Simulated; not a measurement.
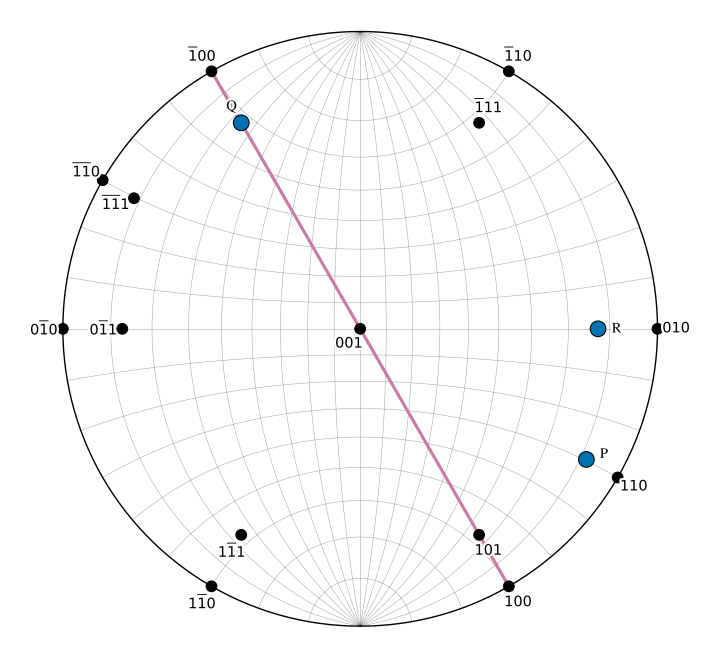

Crystal: WS2, the end point of a relaxation with DFT PBE+D3(BJ), scalar-relativistic, plane waves, PAW. Stereographic projection of plane normals (upper hemisphere) centred on (0 0 1). Symmetry computed with spglib at a tolerance of 0.002 Å; standard conventional cell.

a = 3.154 Å, b = 3.154 Å, c = 12.145 Å, α = 90.00°, β = 90.00°, γ = 120.00°.

> Index the poles marked P, Q, R.

P is (1 1 1), in four indices (1 1 −2 1), 82.6° from the centre; Q is (−1 0 1), in four indices (−1 0 1 1), 77.3° from the centre; R is (0 1 1), in four indices (0 1 −1 1), 77.3° from the centre.

> Which zone does the coloured great circle trace?

The zone [0 1 0]: its poles satisfy k = 0.

> What is the angle between the normals of (−1 1 0) and (0 −1 1), and what are their d_hkl = 1/|g|?

119.2°; d = 2.732 Å and 2.665 Å.

Cost: a run of the PBE+D3(BJ) cell relaxation behind this (6 atoms in its input) took 29 s of wall time on one thread of Arm Neoverse V2, with a peak memory of 0.46 GiB. The host was shared with other jobs. The program was a development build.
